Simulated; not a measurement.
**Geometry relaxation, with input and output: Zn4HO4 (part 1 of 4)**

The run: geometry relaxation of Zn4HO4 (slab, 9 atoms in the cell). Method and program: DFT LDA, scalar-relativistic, plane waves, PAW, PAW set soft_1, spin-polarised.

The structure derives from an entry of the Crystallography Open Database. The input holds or restrains some coordinates.

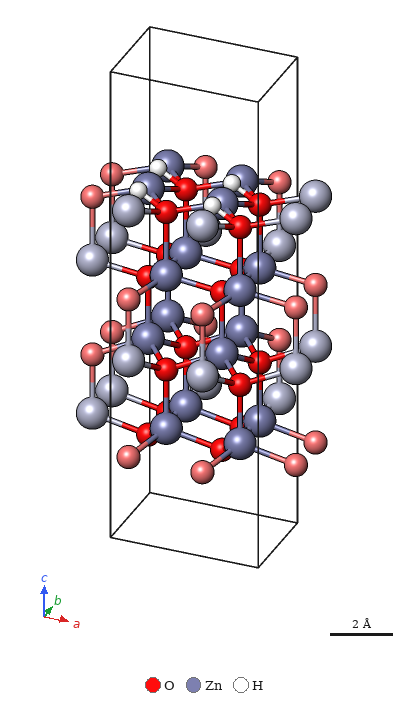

Figure 1. The input geometry (ball-and-stick view of the 2 × 2 repeat of the cell, with the vacuum cut short, seen slightly off an axis; neighbours outside the cell are drawn fainter). An atom can appear more than once, as a periodic image.

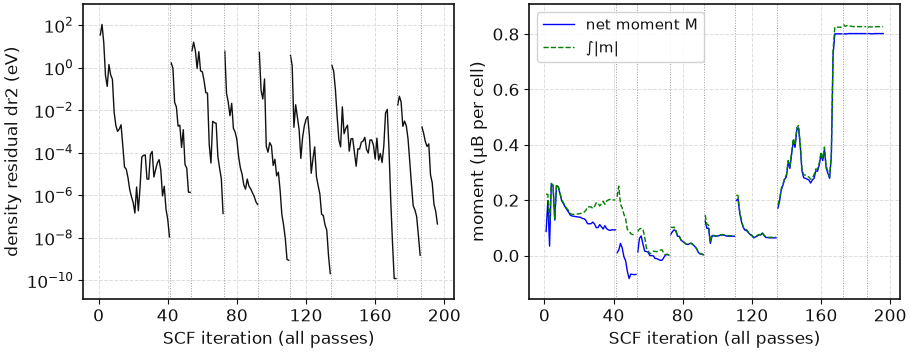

Figure 2. Convergence of the self-consistent field: density residual dr2 and magnetic moment against the SCF iteration. The dotted lines part the SCF passes of the relaxation: geometry steps, rejected trials and re-solves on a re-selected basis. The 9 passes take 10 to 41 iterations each, 196 in all. The net moment goes from 0.1 to 0.8 μB per cell.

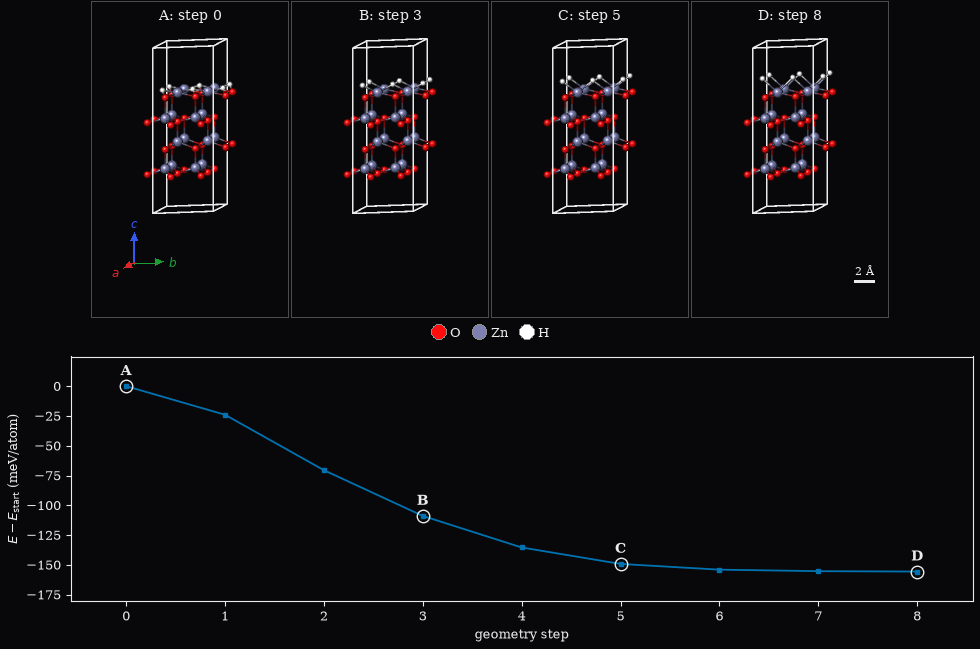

Figure 3. Frames of the restrained relaxation (ball-and-stick view of the 2 × 2 repeat of the cell, with the vacuum cut short, with bonded neighbours outside it, seen slightly off an axis) above the curves, on which the letters mark them (the first geometry is step 0 here and step 1 in the log).

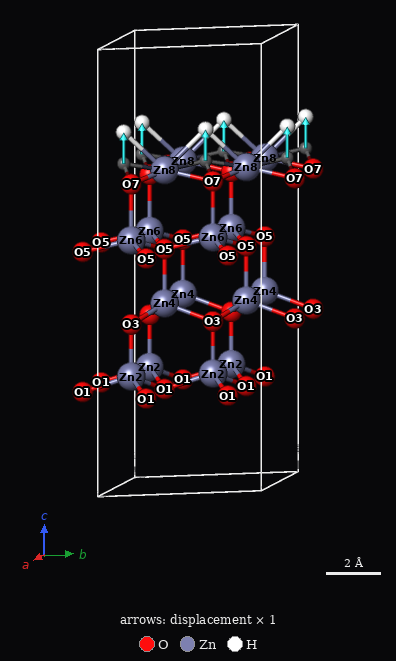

Figure 4. Start (faint) and end (solid) with the displacements as teal arrows, at true length (ball-and-stick view of the 2 × 2 repeat of the cell, with the vacuum cut short, with bonded neighbours outside it, seen slightly off an axis). The energy falls by 156 meV per atom in 8 geometry steps. Largest force component left free by the constraints: 2.2 eV/Å at the start, 0.0025 eV/Å at the end. The atom that moves furthest is H9 (1.18 Å). Zn and O stay in place. The cell stays as it was. Among the contacts that change: O7–H9 1.135 → 2.058 Å, Zn8–H9 1.621 → 2.169 Å. Near contacts open: O7–H9 (1.13 → 2.06 Å), Zn8–H9 (1.62 → 2.17 Å). Among the angles that change: H9–Zn8–H9 159.0° → 94.5°, Zn8–H9–Zn8 159.0° → 94.5°, O7–Zn8–H9 37.0° → 60.6°. (Atoms are counted from 1 in the order of the input.)

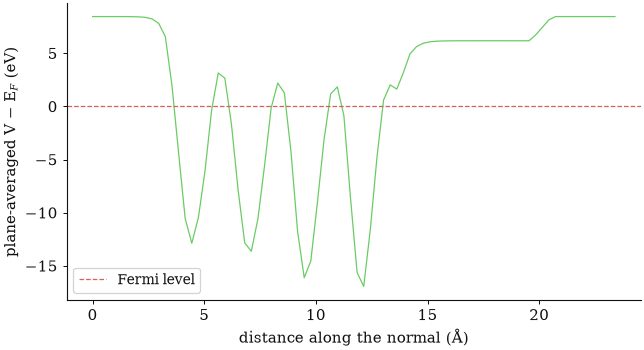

Figure 5. Plane average of the electrostatic potential energy of an electron across the cell, from the Fermi level. The vacuum level lies 6.18 eV above the Fermi level on the upper side and 8.45 eV on the lower.

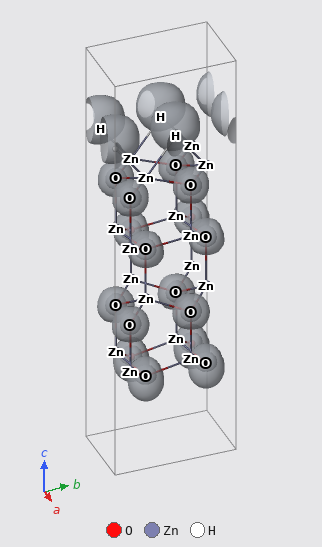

Figure 6. Isosurface of the ELF at 0.75 (grey), seen slightly off an axis. Core shells and regions of very low density are left out. Sticks mark near contacts. Profiles from the grid: Zn–O (1.88 Å): the ELF is about 0.25 at the midpoint (a polar contact without a shared pair, in a metal). The fields are those of the smooth PAW valence density.

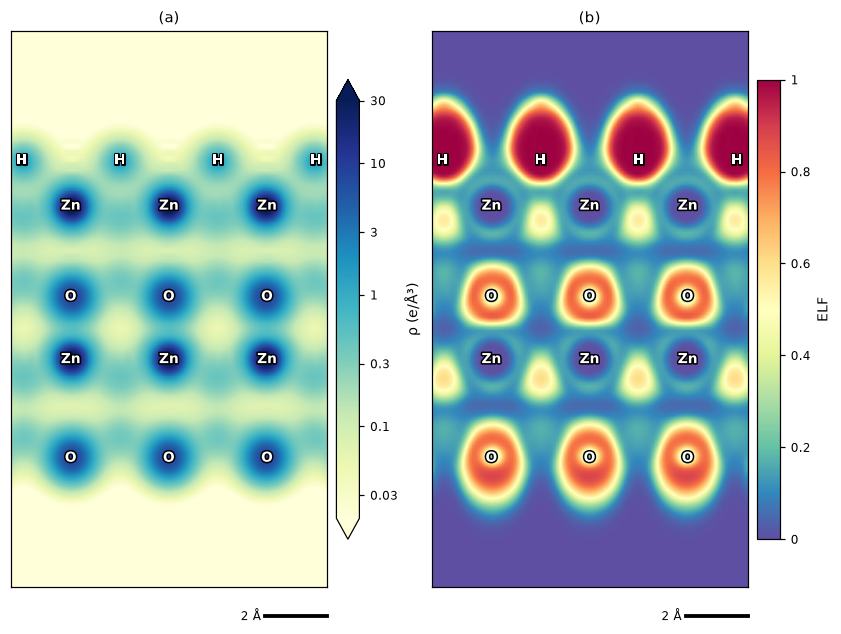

Figure 7. (a) valence electron density; (b) electron localisation function on the (100) plane of the calculation cell, a cut from vacuum to vacuum. The section cuts through O, Zn and H sites. Zn–O (2.04 Å): ρ at the midpoint is about 0.56 e/Å³; the ELF is about 0.20 at the midpoint; a polar contact without a shared pair, in a metal. The density dies away to nearly zero in the vacuum.

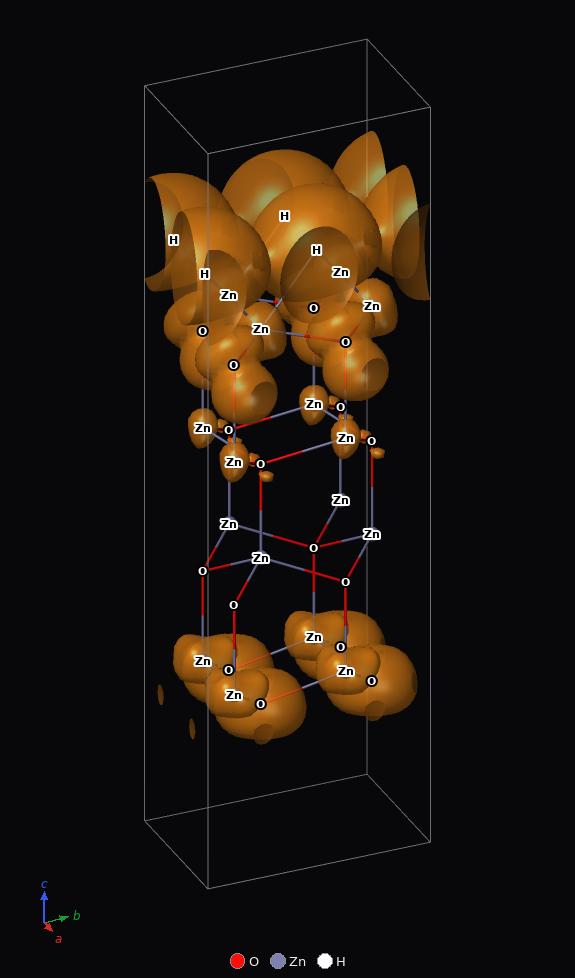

Figure 8. Isosurfaces of the magnetisation density (up minus down) at +0.006 (orange) and −0.006 e/Å³ (purple), seen slightly off an axis. Sticks mark near contacts. The largest spin moments sit on H: +0.4 μB in one cell of 9 atoms. The cell of the calculation (9 atoms) carries 0.8 μB net. Only one sign reaches the isovalue.

These pictures come from the run below.

### Input file
```yaml
crystal:
  lattice:
    - [3.1873336251, 0.0, 0.0]
    - [-1.5936668126, 2.7603118897, 0.0]
    - [0.0, 0.0, 23.6871766474]
  atoms:
    - { symbol: O, position: [0.3333333333, 0.6666666667, 0.1688677405] }
    - { symbol: Zn, position: [0.6666666667, 0.3333333333, 0.1953153449] }
    - { symbol: O, position: [0.6666666667, 0.3333333333, 0.2776361956] }
    - { symbol: Zn, position: [0.3333333333, 0.6666666667, 0.3040838] }
    - { symbol: O, position: [0.3333333333, 0.6666666667, 0.3900077075] }
    - { symbol: Zn, position: [0.6666666667, 0.3333333333, 0.4102106352] }
    - { symbol: O, position: [0.6666666667, 0.3333333333, 0.4989401734] }
    - { symbol: Zn, position: [0.3333333333, 0.6666666667, 0.514505246] }
    - { symbol: H, position: [0.3333333333, 1.1666666667, 0.5269757192], spin: 1.0 }
basis:
  ecutwfc: 420
kpoints:
  mp_grid: { grid: [9, 9, 1] }
hamiltonian:
  xc: lda
  pseudopotentials: { kind: paw, paw: { folder: soft_1 } }
scf:
  occupations: { method: gaussian, width: 0.05 }
output:
  forces: true
  eigenvalues: true
  populations: true
  write_density: true
  write_potential: true
  elf: true
  volumetric_format: npy
magnetization:
  spin_polarized: true
relax:
  adjacent_minimum: "off"
  f_tol: 0.025
  max_steps: 16
  constraints: [{ sites: [0, 1, 2, 3, 4, 5, 6, 7] }, { sites: [8], fix: xy }]
efield:
  axis: 3
  dipole_correction: true
  ramp_width: 0.04
```

Launch command:
```bash
dft run input.yaml --threads 4 --pin off --max-ram 12288MiB --backend cpu --events-out ev --progress --plain --runs-dir out
```

### What the program printed
```
Warning: [file] the record states the generating functional pbe (its physics header spells it `PBE`), which answers neither for hamiltonian.xc's functional nor for the lda family's — results may be inconsistent (PPs are generated against a specific XC)
Warning: [file] the record states the generating functional pbe (its physics header spells it `PBE`), which answers neither for hamiltonian.xc's functional nor for the lda family's — results may be inconsistent (PPs are generated against a specific XC)
Warning: [file] the record states the generating functional pbe (its physics header spells it `PBE`), which answers neither for hamiltonian.xc's functional nor for the lda family's — results may be inconsistent (PPs are generated against a specific XC)
Engine: dft, aarch64-unknown-linux-gnu
Pseudopotentials: kind: paw
Pseudopotential: O, paw, valence charge 6, recommended cutoff 420 eV (normal), [file]
Pseudopotential: Zn, paw, valence charge 12, recommended cutoff 420 eV (normal), [file]
Pseudopotential: H, paw, valence charge 1, recommended cutoff 420 eV (normal), [file]
Functional definition: SPW92
  exchange = slater_x
  correlation = pw_c
Crystal: 9 atoms, lattice volume = 208.401 Å³
Basis set: ecut = 420 eV, 4099 PW (Γ)
Bands: 46, of which v1, the nominal top of the filled ones, is band 37 counted from 1 (36 counted from 0)
Symmetry: 2 space group operations
k-points: 25 of 81 (time reversal used)
Non-local potential: O, projectors of the file, l = 0: 2, l = 1: 2, l = 2: 1
Non-local potential: Zn, projectors of the file, l = 0: 2, l = 1: 2, l = 2: 3, l = 3: 1
Non-local potential: H, projectors of the file, l = 0: 2, l = 1: 1
PAW form: soft (Blöchl's): semilocal exchange-correlation on the pseudo side does not see the compensation charge
PAW frozen core: O, regenerated for the run's functional, and the local potential with it (the file was generated under x = pbe(κ = 0.804, μ = 0.2195149727645171), c = pbe(β = 0.06672455060314922))
PAW frozen core: Zn, regenerated for the run's functional, and the local potential with it (the file was generated under x = pbe(κ = 0.804, μ = 0.2195149727645171), c = pbe(β = 0.06672455060314922))
PAW one-centre angular grid: O, 110 points (default); XC on 64 Gauss nodes
PAW one-centre angular grid: Zn, 590 points (default); XC on 64 Gauss nodes
PAW one-centre angular grid: H, 110 points (default); XC on 64 Gauss nodes
Initial density: superposition of atomic densities (neutral atoms: chi_scale 0, normalization atom)
Starting moments: Σ|m| = 1 μB on 1 of 9 sites
Initial wavefunctions: pseudopotential atomic-orbital guess
Functional: x = slater, c = lda
```

The LDA relaxation behind this (9 atoms in its input) took 14 min of wall time on 4 threads of Arm Neoverse N1, with a peak memory of 1.3 GiB. The host was shared, so the time is rough. The program was a development build.
